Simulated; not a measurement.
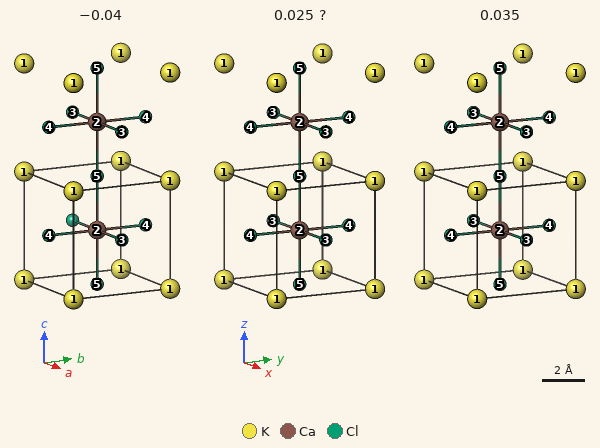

Crystalline KCaCl3 (Pm-3m): the cell is strained in shear in the xy plane, with the atoms kept at their fractional coordinates. x, y and z are the Cartesian axes of the input. A ball-and-stick model of the cell of the calculation, repeated 1 × 1 × 2 with one cell outlined, seen slightly off an axis.

Level of theory: DFT PBEsol, scalar-relativistic, plane waves, PAW. Set-up: plane-wave cutoff 420 eV; k-point mesh 4 × 4 × 4; occupations gaussian; smearing width 0.05 eV; no spin polarisation. Energies (free energies at the smearing named) are counted from the relaxed crystal.

```
engineering shear strain  E − E(ref) (meV/atom)
                  −0.040                   1.15
                  −0.020                   0.29
                   0.000                   0.00
                   0.005                   0.02
                   0.010                   0.07
                   0.015                   0.16
                   0.025                      ?
                   0.030                   0.64
                   0.035                   0.88
```

**Estimate the missing energy from the other rows, and compare with the calculation.**

A straight line between the two neighbours gives 0.48 meV/atom. A cubic through the four nearest rows (0.010, 0.015, 0.030, 0.035) gives, with Lagrange weights, (−0.2000)(0.07) + (0.5000)(0.16) + (1.0000)(0.64) + (−0.3000)(0.88) = 0.44 meV/atom. The calculation gives 0.45 meV/atom, so the cubic is 0.01 meV/atom too low and the straight line 0.03 meV/atom too high, as the curve bends upwards here.

The whole profile:

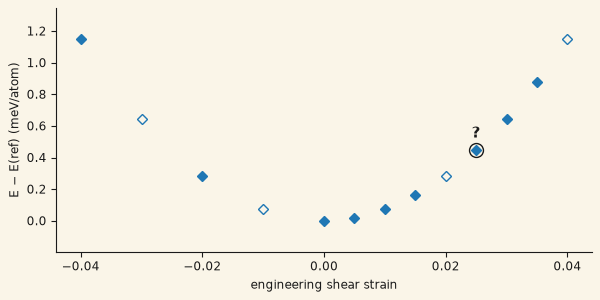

Timing: 9 of the runs behind this (PBEsol single point; inputs of 5 atoms) took 13 to 21 s of wall time each (median 16 s), on one thread of Intel Xeon at 2.5 GHz (Skylake/Cascade Lake). Launch command: `dft run input.yaml --threads 1 --pin off --max-ram 2560MiB --backend cpu --events-out ev --progress --plain --runs-dir out`. The hosts were shared, and the program was a development build.
